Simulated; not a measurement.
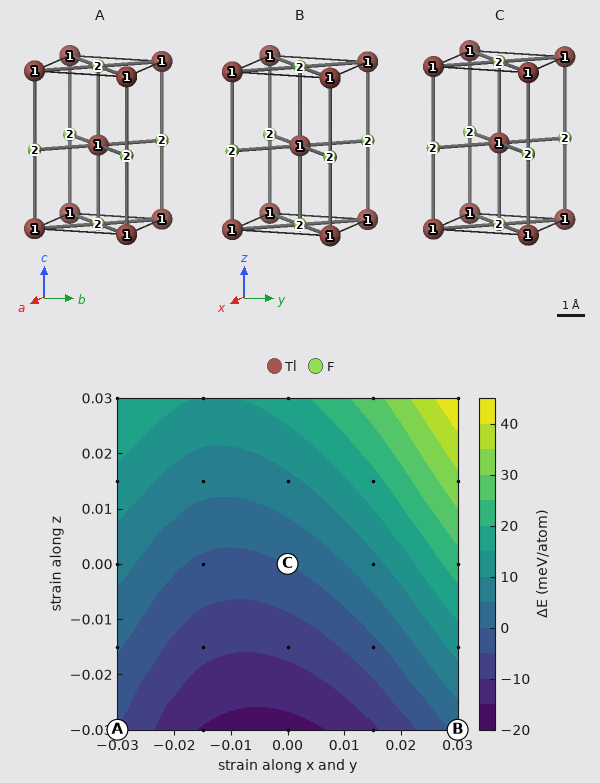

A scan of a crystal of TlF (I4/mmm): the cell is strained equally along x and y and separately along z, with the atoms kept at their fractional coordinates. x, y and z are the Cartesian axes of the input. The map is interpolated between the computed points (dots). The lettered frames are marked on it. Style: ball-and-stick. Shown: the conventional cell (2 times the calculation's cell), slightly off an axis. Lengths and directions refer to the drawn axes.

Method: DFT LDA, scalar-relativistic, plane waves, PAW. (plane-wave cutoff 420 eV; k-point mesh 10 × 10 × 10; occupations gaussian; smearing width 0.05 eV; no spin polarisation). Energies (free energies at the smearing named) are counted from the cell as listed in its source, which wasn't relaxed.

### Where is the lowest point of the map, and what else does it tell?

In pairs of (strain along x and y; strain along z): the lowest computed point lies at (0.000, −0.030) (−16.8 meV/atom), the highest at (0.030, 0.030) (44.4 meV/atom). It lies on the edge of the grid, so the true minimum may be outside the range scanned. The pressure runs from −4.6 GPa at (0.030, 0.030) to 1.7 GPa at (−0.030, −0.030). The frames lie at A (−0.030, −0.030): −5.2 meV/atom, B (0.030, −0.030): 0.9 meV/atom, C (0.000, 0.000): 0.0 meV/atom.

The computed points:

Rows: strain along x and y; columns: strain along z; values in meV/atom.

```
        −0.030  −0.015  0.000  0.015  0.030
−0.030    −5.2     0.5    6.7   13.3   20.3
−0.015   −15.4    −8.5   −1.1    6.7   14.7
 0.000   −16.8    −8.6    0.0    8.8   17.8
 0.015   −10.9    −1.5    8.2   18.2   28.2
 0.030     0.9    11.6   22.5   33.4   44.4
```

Timing: 25 of the runs behind this (LDA single point; inputs of 2 atoms) took 3.6 to 5.4 s of wall time each (median 4 s), on one thread of Arm Neoverse V1 or Arm Neoverse V2. Launch command: `dft run input.yaml --threads 1 --pin off --max-ram 2560MiB --backend cpu --events-out ev --progress --plain --runs-dir out`. The hosts were shared, and the program was a development build.
